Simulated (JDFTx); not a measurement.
**As: geometry relaxation (part 2 of 4)**

As (R-3m, 2 atoms in the cell); Kohn-Sham DFT of a periodic cell, PBEsol, PseudoDojo-SR-PBEsol-0.4.1-standard, no spin polarisation (JDFTx 1.7.0 (patched build)); cutoff 1142.88 eV, 7×7×7 k-mesh, fermi-dirac of 0.05 eV. The structure derives from an entry of the Crystallography Open Database.

Geometry of the input (Å; fractional positions):
```
1.8808  1.0859  3.5141
-1.8808  1.0859  3.5141
0.0000  -2.1718  3.5141
As 0.2260  0.2260  0.2260
As 0.7740  0.7740  0.7740
```

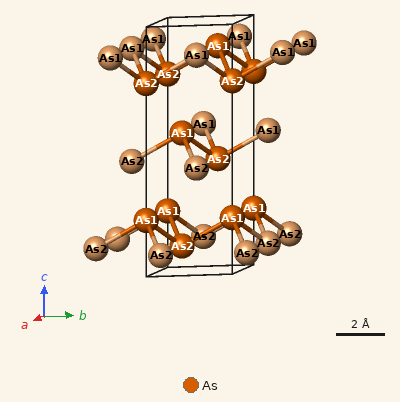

*The structure as given in the input (ball-and-stick view of the cell 3 times as large as that of the calculation, set on its symmetry axes, seen slightly off an axis; neighbours outside the cell are drawn fainter; atoms are numbered from 1 in the order of the input).*

The program's output, continued
```
-------- Electronic minimization -----------
Will mix electronic density at each iteration.
	FillingsUpdate:  mu: +0.401279203  nElectrons: 30.000000
	FillingsUpdate:  mu: +0.402907688  nElectrons: 30.000000
SCF: Cycle:  0   F: -191.945618293263180   dF: -2.542e-05   |Residual|: 8.181e-04   |deigs|: 3.597e-05
	FillingsUpdate:  mu: +0.402870778  nElectrons: 30.000000
SCF: Cycle:  1   F: -191.945619430417594   dF: -1.137e-06   |Residual|: 3.361e-04   |deigs|: 6.601e-05
	FillingsUpdate:  mu: +0.402847142  nElectrons: 30.000000
SCF: Cycle:  2   F: -191.945619615548594   dF: -1.851e-07   |Residual|: 1.523e-04   |deigs|: 4.023e-05
	FillingsUpdate:  mu: +0.402836932  nElectrons: 30.000000
SCF: Cycle:  3   F: -191.945619634141906   dF: -1.859e-08   |Residual|: 3.352e-05   |deigs|: 1.600e-05
	FillingsUpdate:  mu: +0.402835167  nElectrons: 30.000000
SCF: Cycle:  4   F: -191.945619638178840   dF: -4.037e-09   |Residual|: 1.509e-05   |deigs|: 3.711e-06
	FillingsUpdate:  mu: +0.402834892  nElectrons: 30.000000
SCF: Cycle:  5   F: -191.945619639565280   dF: -1.386e-09   |Residual|: 3.088e-06   |deigs|: 7.138e-06
	FillingsUpdate:  mu: +0.402834830  nElectrons: 30.000000
SCF: Cycle:  6   F: -191.945619640040093   dF: -4.748e-10   |Residual|: 1.098e-06   |deigs|: 7.294e-06
	FillingsUpdate:  mu: +0.402834856  nElectrons: 30.000000
SCF: Cycle:  7   F: -191.945619640258997   dF: -2.189e-10   |Residual|: 5.210e-07   |deigs|: 7.533e-06
SCF: Converged (|Delta E|<1.000000e-09 for 2 iters).

Setting wave functions to eigenvectors of Hamiltonian
LatticeMinimize: 	Wolfe criterion not satisfied: alpha: 1  (E-E0)/|gdotd0|: -0.958969  gdotd/gdotd0: 0.915091 (taking cubic step)

-------- Electronic minimization -----------
Will mix electronic density at each iteration.
	FillingsUpdate:  mu: +0.402834856  nElectrons: 30.000000
	FillingsUpdate:  mu: +0.406098282  nElectrons: 30.000000
SCF: Cycle:  0   F: -191.945694677206262   dF: -1.029e-04   |Residual|: 1.642e-03   |deigs|: 1.361e-04
	FillingsUpdate:  mu: +0.406027417  nElectrons: 30.000000
SCF: Cycle:  1   F: -191.945699097810689   dF: -4.421e-06   |Residual|: 6.820e-04   |deigs|: 1.302e-04
	FillingsUpdate:  mu: +0.405980717  nElectrons: 30.000000
SCF: Cycle:  2   F: -191.945699824318240   dF: -7.265e-07   |Residual|: 3.039e-04   |deigs|: 8.171e-05
	FillingsUpdate:  mu: +0.405961116  nElectrons: 30.000000
SCF: Cycle:  3   F: -191.945699892027790   dF: -6.771e-08   |Residual|: 6.878e-05   |deigs|: 3.099e-05
	FillingsUpdate:  mu: +0.405957216  nElectrons: 30.000000
SCF: Cycle:  4   F: -191.945699906982952   dF: -1.496e-08   |Residual|: 3.080e-05   |deigs|: 5.860e-06
	FillingsUpdate:  mu: +0.405956990  nElectrons: 30.000000
SCF: Cycle:  5   F: -191.945699912439466   dF: -5.457e-09   |Residual|: 6.348e-06   |deigs|: 5.178e-06
	FillingsUpdate:  mu: +0.405956775  nElectrons: 30.000000
SCF: Cycle:  6   F: -191.945699914196382   dF: -1.757e-09   |Residual|: 2.039e-06   |deigs|: 6.322e-06
	FillingsUpdate:  mu: +0.405956829  nElectrons: 30.000000
SCF: Cycle:  7   F: -191.945699914959192   dF: -7.628e-10   |Residual|: 1.098e-06   |deigs|: 5.967e-06
	FillingsUpdate:  mu: +0.405956743  nElectrons: 30.000000
SCF: Cycle:  8   F: -191.945699915244546   dF: -2.854e-10   |Residual|: 6.356e-07   |deigs|: 2.318e-06
SCF: Converged (|Delta E|<1.000000e-09 for 2 iters).

Setting wave functions to eigenvectors of Hamiltonian
# Lattice vectors:
R =
[       3.5549      -3.5549            0  ]
[      2.05242      2.05242     -4.10484  ]
[      6.57315      6.57315      6.57315  ]
unit cell volume = 287.752

# Strain tensor in Cartesian coordinates:
[  0.000198341            0            0  ]
[            0  0.000198341  5.10446e-14  ]
[            0  5.09242e-14   -0.0101595  ]

# Stress tensor in Cartesian coordinates [Eh/a0^3]:
[ -5.99103e-06            0            0  ]
[            0 -5.99103e-06            0  ]
[            0            0  5.49072e-05  ]

# Ionic positions in lattice coordinates:
ion As   0.228508689092368   0.228508689092368   0.228508689092307 1
ion As   0.771491310907633   0.771491310907633   0.771491310907694 1

# Forces in Cartesian coordinates:
force As  -0.000000000000001  -0.000000000000000  -0.000401795766239 1
force As  -0.000000000000000   0.000000000000001   0.000401795766239 1

# Energy components:
   Eewald =     -120.4606364312833335
       EH =       59.4537470980151213
     Eloc =     -151.6629468060764339
      Enl =     -104.5329966643971460
      Exc =      -47.0093550658891104
 Exc_core =       19.9206484874130396
       KE =      152.3459263779867570
-------------------------------------
     Etot =     -191.9456130042311202
       TS =        0.0000869110134400
-------------------------------------
        F =     -191.9456999152445462

LatticeMinimize: Iter:   3  F: -191.945699915244546  |grad|_K:  2.480e-03  alpha:  3.000e+00  linmin: -2.980e-01

#--- Lowdin population analysis ---
# oxidation-state As +0.036 +0.036

-------- Electronic minimization -----------
Will mix electronic density at each iteration.
	FillingsUpdate:  mu: +0.405956743  nElectrons: 30.000000
	FillingsUpdate:  mu: +0.406907222  nElectrons: 30.000000
SCF: Cycle:  0   F: -191.945740586992542   dF: -1.926e-05   |Residual|: 5.991e-04   |deigs|: 2.440e-05
	FillingsUpdate:  mu: +0.406908675  nElectrons: 30.000000
SCF: Cycle:  1   F: -191.945741100437260   dF: -5.134e-07   |Residual|: 2.023e-04   |deigs|: 3.886e-05
	FillingsUpdate:  mu: +0.406907762  nElectrons: 30.000000
SCF: Cycle:  2   F: -191.945741166535839   dF: -6.610e-08   |Residual|: 8.439e-05   |deigs|: 2.555e-05
	FillingsUpdate:  mu: +0.406906977  nElectrons: 30.000000
SCF: Cycle:  3   F: -191.945741176497393   dF: -9.962e-09   |Residual|: 1.929e-05   |deigs|: 1.093e-05
	FillingsUpdate:  mu: +0.406907125  nElectrons: 30.000000
SCF: Cycle:  4   F: -191.945741179157807   dF: -2.660e-09   |Residual|: 1.039e-05   |deigs|: 1.987e-06
	FillingsUpdate:  mu: +0.406907523  nElectrons: 30.000000
SCF: Cycle:  5   F: -191.945741179888131   dF: -7.303e-10   |Residual|: 3.940e-06   |deigs|: 2.902e-06
	FillingsUpdate:  mu: +0.406907475  nElectrons: 30.000000
SCF: Cycle:  6   F: -191.945741180157711   dF: -2.696e-10   |Residual|: 1.034e-06   |deigs|: 1.134e-06
SCF: Converged (|Delta E|<1.000000e-09 for 2 iters).

Setting wave functions to eigenvectors of Hamiltonian
# Lattice vectors:
R =
[      3.55644     -3.55644            0  ]
[      2.05331      2.05331     -4.10662  ]
[      6.55455      6.55455      6.55455  ]
unit cell volume = 287.186

# Strain tensor in Cartesian coordinates:
[  0.000632313            0            0  ]
[            0  0.000632313  6.51375e-14  ]
[            0  6.51319e-14   -0.0129605  ]

# Stress tensor in Cartesian coordinates [Eh/a0^3]:
[  -1.0797e-05            0            0  ]
[            0  -1.0797e-05            0  ]
[            0            0  4.43775e-05  ]

# Ionic positions in lattice coordinates:
ion As   0.228309139642503   0.228309139642503   0.228309139642446 1
ion As   0.771690860357497   0.771690860357497   0.771690860357554 1

# Forces in Cartesian coordinates:
force As   0.000000000000001   0.000000000000000   0.000726621721145 1
force As   0.000000000000001   0.000000000000001  -0.000726621721145 1

# Energy components:
   Eewald =     -120.5231947556014376
       EH =       59.4211054011695694
     Eloc =     -151.5697078604571573
      Enl =     -104.5321390870999778
      Exc =      -47.0109164605954390
 Exc_core =       19.9206484984430716
       KE =      152.3485455437417784
-------------------------------------
     Etot =     -191.9456587203995639
       TS =        0.0000824597581531
-------------------------------------
        F =     -191.9457411801577109

LatticeMinimize: Iter:   4  F: -191.945741180157711  |grad|_K:  2.280e-03  alpha:  1.000e+00  linmin: -3.896e-01

#--- Lowdin population analysis ---
# oxidation-state As +0.036 +0.036

-------- Electronic minimization -----------
Will mix electronic density at each iteration.
	FillingsUpdate:  mu: +0.406907475  nElectrons: 30.000000
	FillingsUpdate:  mu: +0.409728642  nElectrons: 30.000000
SCF: Cycle:  0   F: -191.945822989226059   dF: -5.395e-05   |Residual|: 8.889e-04   |deigs|: 3.959e-05
	FillingsUpdate:  mu: +0.409677944  nElectrons: 30.000000
SCF: Cycle:  1   F: -191.945824236769880   dF: -1.248e-06   |Residual|: 4.423e-04   |deigs|: 1.134e-04
	FillingsUpdate:  mu: +0.409637247  nElectrons: 30.000000
[... 5 further cycles ...]
SCF: Cycle:  7   F: -191.945824579156522   dF: -6.464e-10   |Residual|: 1.134e-06   |deigs|: 4.874e-06
	FillingsUpdate:  mu: +0.409625162  nElectrons: 30.000000
SCF: Cycle:  8   F: -191.945824579322647   dF: -1.661e-10   |Residual|: 4.526e-07   |deigs|: 3.214e-06
SCF: Converged (|Delta E|<1.000000e-09 for 2 iters).

Setting wave functions to eigenvectors of Hamiltonian
# Lattice vectors:
R =
[      3.55852     -3.55852            0  ]
[      2.05451      2.05451     -4.10902  ]
[      6.51318      6.51318      6.51318  ]
unit cell volume = 285.708

# Strain tensor in Cartesian coordinates:
[   0.00121746            0            0  ]
[            0   0.00121746    9.647e-14  ]
[            0  9.63787e-14   -0.0191906  ]

# Stress tensor in Cartesian coordinates [Eh/a0^3]:
[ -1.60022e-05            0            0  ]
[            0 -1.60022e-05            0  ]
[            0            0  3.46664e-05  ]

# Ionic positions in lattice coordinates:
ion As   0.228510017986273   0.228510017986273   0.228510017986212 1
ion As   0.771489982013727   0.771489982013727   0.771489982013788 1

# Forces in Cartesian coordinates:
force As   0.000000000000000   0.000000000000001   0.001069717894378 1
force As  -0.000000000000000  -0.000000000000000  -0.001069717894377 1

# Energy components:
   Eewald =     -120.7792968162839458
       EH =       59.2477949739254939
     Eloc =     -151.1423185285183024
      Enl =     -104.5324472440573800
      Exc =      -47.0131897204392715
 Exc_core =       19.9206484253978218
       KE =      152.3530544471180121
-------------------------------------
     Etot =     -191.9457544628575363
       TS =        0.0000701164651215
-------------------------------------
        F =     -191.9458245793226467

LatticeMinimize: Iter:   5  F: -191.945824579322647  |grad|_K:  2.340e-03  alpha:  1.000e+00  linmin: -7.556e-01

#--- Lowdin population analysis ---
# oxidation-state As +0.036 +0.036

-------- Electronic minimization -----------
Will mix electronic density at each iteration.
	FillingsUpdate:  mu: +0.409625162  nElectrons: 30.000000
	FillingsUpdate:  mu: +0.414082450  nElectrons: 30.000000
SCF: Cycle:  0   F: -191.945988843416103   dF: -4.590e-04   |Residual|: 2.504e-03   |deigs|: 3.403e-04
	FillingsUpdate:  mu: +0.413955704  nElectrons: 30.000000
SCF: Cycle:  1   F: -191.945997350883800   dF: -8.507e-06   |Residual|: 1.296e-03   |deigs|: 2.550e-04
	FillingsUpdate:  mu: +0.413848933  nElectrons: 30.000000
[... 7 further cycles ...]
SCF: Cycle:  9   F: -191.945999575377812   dF: -4.774e-10   |Residual|: 8.406e-07   |deigs|: 2.917e-05
	FillingsUpdate:  mu: +0.413821184  nElectrons: 30.000000
SCF: Cycle: 10   F: -191.945999575647676   dF: -2.699e-10   |Residual|: 5.833e-07   |deigs|: 2.784e-05
SCF: Converged (|Delta E|<1.000000e-09 for 2 iters).

Setting wave functions to eigenvectors of Hamiltonian
# Lattice vectors:
R =
[      3.57391     -3.57391            0  ]
[       2.0634       2.0634      -4.1268  ]
[      6.39275      6.39275      6.39275  ]
unit cell volume = 282.856

# Strain tensor in Cartesian coordinates:
[   0.00554808            0            0  ]
[            0   0.00554808  1.88411e-13  ]
[            0  1.87959e-13   -0.0373262  ]

# Stress tensor in Cartesian coordinates [Eh/a0^3]:
[ -1.06835e-05            0            0  ]
[            0 -1.06835e-05            0  ]
[            0            0  5.31681e-06  ]

# Ionic positions in lattice coordinates:
ion As   0.229055802259960   0.229055802259960   0.229055802259886 1
ion As   0.770944197740040   0.770944197740040   0.770944197740114 1

# Forces in Cartesian coordinates:
force As  -0.000000000000000   0.000000000000000   0.001755263483474 1
force As  -0.000000000000001  -0.000000000000001  -0.001755263483475 1

# Energy components:
   Eewald =     -121.3220708126584100
       EH =       58.8652443913903625
     Eloc =     -150.2189089899818839
      Enl =     -104.5349257904234435
      Exc =      -47.0166135849328342
 Exc_core =       19.9206484280193195
       KE =      152.3606596398186639
-------------------------------------
     Etot =     -191.9459667187682044
       TS =        0.0000328568794680
-------------------------------------
        F =     -191.9459995756476758

LatticeMinimize: Iter:   6  F: -191.945999575647676  |grad|_K:  2.575e-03  alpha:  1.000e+00  linmin: -7.182e-01

#--- Lowdin population analysis ---
# oxidation-state As +0.037 +0.037

-------- Electronic minimization -----------
Will mix electronic density at each iteration.
	FillingsUpdate:  mu: +0.413821184  nElectrons: 30.000000
	FillingsUpdate:  mu: +0.422471972  nElectrons: 30.000000
SCF: Cycle:  0   F: -191.887863158915394   dF: -3.923e-01   |Residual|: 3.035e-01   |deigs|: 1.773e-02
	FillingsUpdate:  mu: +0.417302686  nElectrons: 30.000000
SCF: Cycle:  1   F: -191.942285820455567   dF: -5.442e-02   |Residual|: 9.658e-02   |deigs|: 4.286e-03
	FillingsUpdate:  mu: +0.416255383  nElectrons: 30.000000
[... 10 further cycles ...]
SCF: Cycle: 12   F: -191.945937378590571   dF: -4.455e-10   |Residual|: 9.444e-07   |deigs|: 3.208e-06
	FillingsUpdate:  mu: +0.416076835  nElectrons: 30.000000
SCF: Cycle: 13   F: -191.945937378944762   dF: -3.542e-10   |Residual|: 1.187e-06   |deigs|: 4.198e-06
SCF: Converged (|Delta E|<1.000000e-09 for 2 iters).

Setting wave functions to eigenvectors of Hamiltonian
LatticeMinimize: 	Wolfe criterion not satisfied: alpha: 1  (E-E0)/|gdotd0|: 0.37768  gdotd/gdotd0: -1.83186 (taking cubic step)

-------- Electronic minimization -----------
Will mix electronic density at each iteration.
	FillingsUpdate:  mu: +0.416076835  nElectrons: 30.000000
	FillingsUpdate:  mu: +0.414609031  nElectrons: 30.000000
SCF: Cycle:  0   F: -191.946016192223254   dF: -4.196e-04   |Residual|: 2.759e-03   |deigs|: 3.887e-04
	FillingsUpdate:  mu: +0.414714983  nElectrons: 30.000000
SCF: Cycle:  1   F: -191.946026993642420   dF: -1.080e-05   |Residual|: 1.335e-03   |deigs|: 1.708e-04
	FillingsUpdate:  mu: +0.414794800  nElectrons: 30.000000
[... 6 further cycles ...]
SCF: Cycle:  8   F: -191.946029285318076   dF: -8.486e-10   |Residual|: 7.200e-07   |deigs|: 1.282e-06
	FillingsUpdate:  mu: +0.414828234  nElectrons: 30.000000
SCF: Cycle:  9   F: -191.946029285865592   dF: -5.475e-10   |Residual|: 5.998e-07   |deigs|: 1.540e-06
SCF: Converged (|Delta E|<1.000000e-09 for 2 iters).

Setting wave functions to eigenvectors of Hamiltonian
# Lattice vectors:
R =
[      3.58519     -3.58519            0  ]
[      2.06991      2.06991     -4.13982  ]
[      6.32903      6.32903      6.32903  ]
unit cell volume = 281.807

# Strain tensor in Cartesian coordinates:
[   0.00872205            0            0  ]
[            0   0.00872205  2.37354e-13  ]
[            0  2.36654e-13   -0.0469217  ]

# Stress tensor in Cartesian coordinates [Eh/a0^3]:
[  2.86867e-07            0            0  ]
[            0  2.86867e-07            0  ]
[            0            0 -9.17921e-06  ]

# Ionic positions in lattice coordinates:
ion As   0.229446736977450   0.229446736977450   0.229446736977367 1
ion As   0.770553263022550   0.770553263022550   0.770553263022633 1

# Forces in Cartesian coordinates:
force As  -0.000000000000000  -0.000000000000002   0.001631077614908 1
force As  -0.000000000000000   0.000000000000001  -0.001631077614908 1

# Energy components:
   Eewald =     -121.5558806544192834
       EH =       58.6910325268735562
     Eloc =     -149.8102176193949617
      Enl =     -104.5370613336253882
      Exc =      -47.0171565754905316
 Exc_core =       19.9206483563422374
       KE =      152.3626271413018003
-------------------------------------
     Etot =     -191.9460081584126101
       TS =        0.0000211274529715
-------------------------------------
        F =     -191.9460292858655919

LatticeMinimize: Iter:   7  F: -191.946029285865592  |grad|_K:  2.340e-03  alpha:  3.721e-01  linmin: -6.879e-03

#--- Lowdin population analysis ---
# oxidation-state As +0.037 +0.037
```

Command: `jdftx -c 1 -i As.in -o As.out`.
